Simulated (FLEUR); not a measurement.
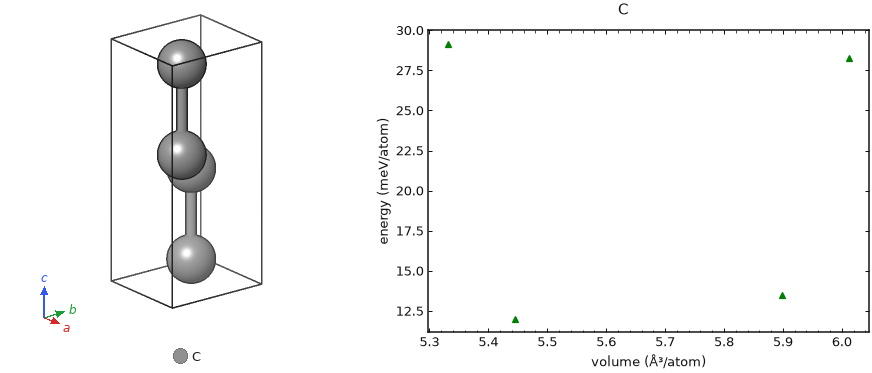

The plot gives the computed energy against volume for C, space group P6_3/mmc (No. 194). The conventional cell is drawn beside the plot.

The given structure:
```cif
data_structure
_symmetry_space_group_name_H-M 'P 1'
_symmetry_Int_Tables_number 1
_cell_length_a 2.5221
_cell_length_b 2.5221
_cell_length_c 4.1186
_cell_angle_alpha 90.000
_cell_angle_beta 90.000
_cell_angle_gamma 120.000
_cell_volume 22.69
loop_
_atom_site_label
_atom_site_type_symbol
_atom_site_fract_x
_atom_site_fract_y
_atom_site_fract_z
_atom_site_occupancy
C1 C 0.66667 0.33333 0.93750 1
C2 C 0.33333 0.66667 0.43750 1
C3 C 0.66667 0.33333 0.56250 1
C4 C 0.33333 0.66667 0.06250 1
```

Calculation (FLEUR MaX-R8.1 (later development tree)): all-electron LAPW DFT, no spin polarisation; energies at scaled volumes of the given cell, shape and fractions fixed, counted from the fit's minimum, third-order Birch-Murnaghan fit. Level: r2SCAN.

- k mesh: 12×12×7
- occupations: Fermi–Dirac
- smearing width: 0.05 eV
- potentials: all electron
- program settings: basis FLAPW, kmax 5.5 1/bohr

The point at volume 5.6721 Å³/atom is left out of the plot. What does the calculation give there?

```csv
volume (Å³/atom),energy (meV/atom)
5.6721,0.04
```

Caveats: the atomic fractions, and in a volume scan the shape, are frozen while scaling, which makes layered, chain and framework solids too stiff.
